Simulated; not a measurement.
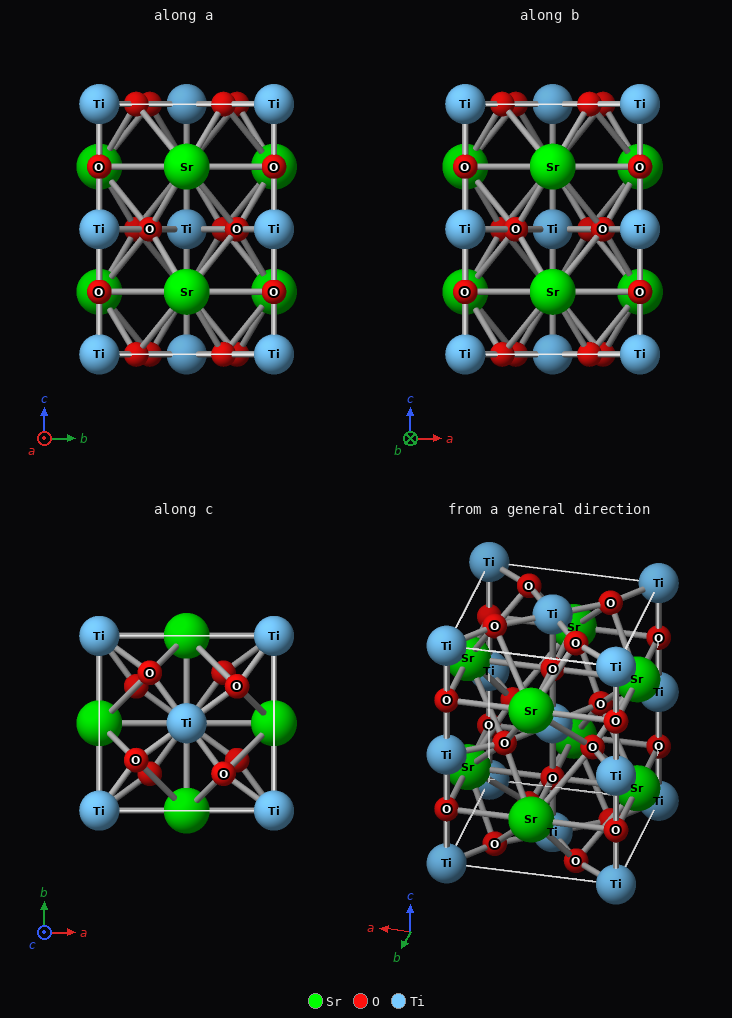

The crystal in a ball-and-stick representation, seen along the a axis, along the b axis, along the c axis and from a general direction. Lines trace the edges of the conventional unit cell.

> Count the atoms and give the formula.

SrTiO3. The cell holds 4 Sr, 4 Ti, 12 O, counting shared atoms by their share.

> Give the crystal system and centring.

Body-centred tetragonal.

> Identify the space group.

I4/mcm (No. 140), with Sr on 4b, O on 4a, O on 8h and Ti on 4c.

> What are the neighbours of O?

Four Sr and two Ti in a distorted octahedral arrangement.

The starting point was a structure based on an entry of the Materials Project, with elements exchanged, so it need not be a known form of the compound. Earlier steps of the study, as a rule a relaxation of our own, may have changed the cell and positions, so they can lie some per cent off the listed ones. It was run through an electronic-structure code as a DFT input.

The PBE+U single point behind this (10 atoms in its input) took 2.8 s of wall time on 8 threads of Arm Neoverse V1, with a peak memory of 0.75 GiB. The host was shared with other jobs. The program was a development build.
